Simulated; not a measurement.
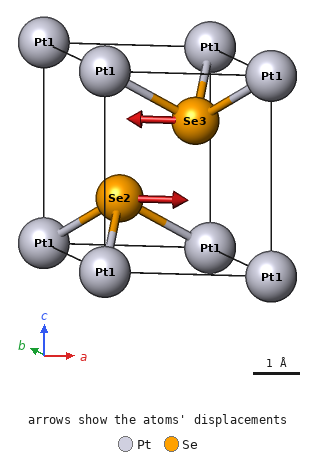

The lowest optical mode of a crystal of PtSe2 relaxed at 9 GPa, space group P-3m1 (No. 164), at the zone centre. The red arrows give the relative displacements of the atoms. A ball-and-stick model of the cell of the calculation, seen slightly off an axis.

These are results of DFT PBEsol, scalar-relativistic, plane waves, PAW, not measurements. (plane-wave cutoff 420 eV; k-point mesh 12 × 12 × 8; occupations fermi dirac; smearing width 0.15 eV; target pressure 9 GPa; no spin polarisation)

The frequencies depend somewhat on the k-mesh and the smearing.

**Is the structure stable against all modes at this point?**

Yes: this softest mode has a real frequency, and so have all others here. That speaks for this wave vector alone: the rest of the zone isn't judged here. This is the E_g mode (doubly degenerate; one member of the set is drawn) at 166 cm⁻¹, the lowest optical level, Raman-active by symmetry. The Pt atoms stay at rest; atoms of one kind move against one another, with no net shift of their sublattice.

Cost: the PBEsol phonon run behind this took 2.5 min of wall time on one thread of Intel Xeon Platinum 8488C (Sapphire Rapids), with a peak memory of 1.8 GiB. The host was shared, so the time is rough. The program was a development build.
